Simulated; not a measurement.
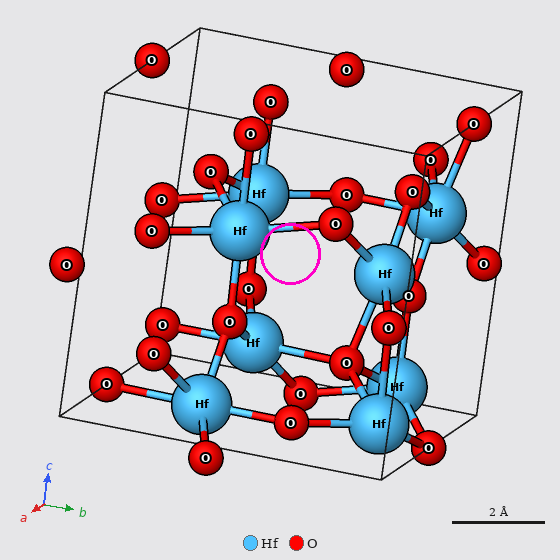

Crystal structure, ball-and-stick style, seen slightly off an axis. The frame is the supercell; atoms at its boundary are shown with their periodic copies. The host is HfO₂, in a cell of 24 sites, and the cell is neutral. A ring marks the defect's site.

Identify the point defect.

Answer. An oxygen vacancy. Around the empty site lie four Hf at about 2.1 to 2.3 Å.

The numbers come from an electronic-structure code, DFT PBE, scalar-relativistic, plane waves, PAW, using 420 eV cutoff, a 2×2×2 mesh of k-points, Gaussian smearing of 0.02 eV, collinear spins.

Is the defect magnetic?

Answer. No net moment in this solution.

The atoms were relaxed in the host's cell with DFT PBE, scalar-relativistic, plane waves, PAW.

The PBE relaxation behind this (23 atoms in its input) took 81 s of wall time on 8 threads of Arm Neoverse V1, with a peak memory of 2.1 GiB. The machine was shared, and the program was a development build.
